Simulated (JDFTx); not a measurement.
## Energy of TiB2 along an even scaling of the cell

System: TiB2 (3 atoms in the cell).
Method: Kohn-Sham DFT of a periodic cell, PBEsol, PseudoDojo-SR-PBEsol-0.4.1-standard, no spin polarisation (JDFTx 1.7.0 (patched build)).

The 7 runs differ only in the geometry, by an even scaling of the cell at fixed fractional positions. The structure derives from an entry of the Crystallography Open Database.

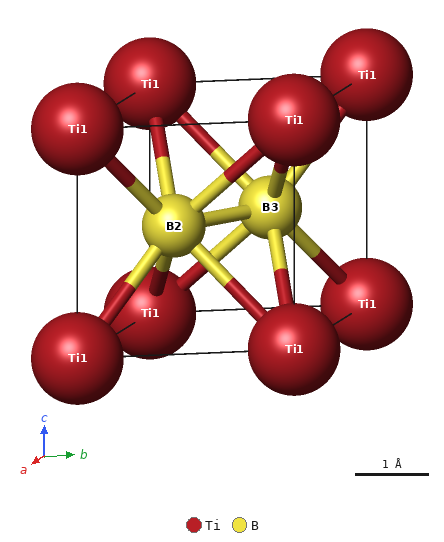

Figure 1. The structure of run 4 (ball-and-stick view of the cell of the calculation, seen slightly off an axis; atoms are numbered from 1 in the order of the input). An atom can appear more than once, as a periodic image.

## Input of run 4
```
lattice \
    5.7243583767    -2.8621791884     0.0000000000 \
    0.0000000000     4.9574397745     0.0000000000 \
    0.0000000000     0.0000000000     6.1007918207
coords-type Lattice
ion Ti     0.0000000000     0.0000000000     0.0000000000 1
ion B      0.6666666667     0.3333333333     0.5000000000 1
ion B      0.3333333333     0.6666666667     0.5000000000 1

ion-species pseudo/Ti.upf
ion-species pseudo/B.upf
elec-cutoff 42 336
elec-ex-corr gga-PBEsol
kpoint-folding 10 10 8
elec-smearing Fermi 0.0018374661
elec-n-bands 15
electronic-SCF nIterations 100 energyDiffThreshold 1e-09
electronic-minimize nIterations 30 energyDiffThreshold 1e-7
forces-output-coords Cartesian

dump-name run.$VAR
dump End Ecomponents EigStats BandEigs Kpoints Forces Stress ElecDensity Dtot KEdensity
```

Command:
```bash
jdftx -c 1 -i TiB2.in -o TiB2.out
```

Lattice vectors (Å) and fractional positions of run 4:
```
   3.029200    0.000000    0.000000
  -1.514600    2.623364    0.000000
   0.000000    0.000000    3.228400
Ti  0.000000  0.000000  0.000000
B   0.666667  0.333333  0.500000
B   0.333333  0.666667  0.500000
```

Run 2 differs from it as follows:
```diff
-    5.7243583767    -2.8621791884     0.0000000000 \
-    0.0000000000     4.9574397745     0.0000000000 \
-    0.0000000000     0.0000000000     6.1007918207
+    5.6469926985    -2.8234963493     0.0000000000 \
+    0.0000000000     4.8904391319     0.0000000000 \
+    0.0000000000     0.0000000000     6.0183385805
```

## Results, with one run withheld

```tsv
run	volume per atom (Å³)	free energy per atom, from the lowest run given (meV)	pressure (GPa)
1	8.039	13.71	12.67
2	8.210	?	?
3	8.381	0.00	0.55
4	8.552	2.24	−4.67
5	8.723	9.78	−9.41
6	8.894	22.14	−13.70
7	9.065	38.87	−17.59
```

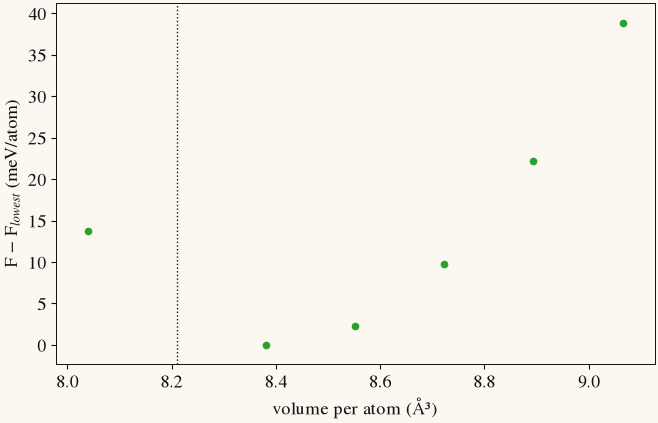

Figure 2. Free energy per atom of the runs given; the dotted line marks run 2.

Estimate the energy of run 2 from the others.

A cubic polynomial in V^(−2/3) (the Birch–Murnaghan form), fitted to the 6 runs given, misses them by under 0.01 meV per atom. With x = V^(−2/3) − 0.23827 Å⁻², it reads F = 3.7644 − 2020.7 x + 2.6949e+05 x² − 98017 x³ (meV per atom). At run 2 it gives 3.62 meV per atom, and the run itself gives 3.62. The slope of the fit gives a pressure −dF/dV of 6.32 GPa there, and the run prints 6.31 GPa. The fit has its minimum at 8.399 Å³ per atom, where V d²F/dV² gives 267 GPa. Cell shape and fractional positions are held, so this is the stiffness under even scaling; the relaxed bulk modulus wasn't computed.

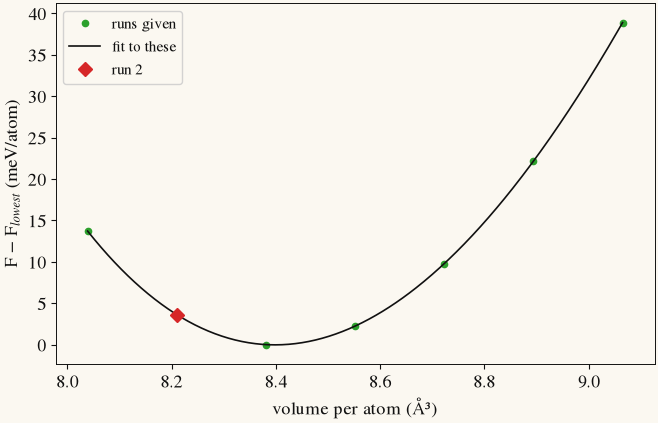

Figure 3. The fit and the withheld run.

## Some lines of the output (run 2)
```
[...]
unit cell volume = 166.204
     Etot =      -64.0997060264680272
        F =      -64.0999330207569926
	HOMO-LUMO gap: +0.000349
	Optical gap  : +0.005298 at state 32 ( [ +0.100000 +0.100000 +0.250000 ] spin 0 )
```

Timing: 7 timed runs behind this (PBEsol equation of state; inputs of 3 atoms) needed 52 to 79 s of wall time each (median 58 s), on one thread of Intel Xeon 6975P-C (Granite Rapids). The hosts were shared with other jobs, which can slow a run.
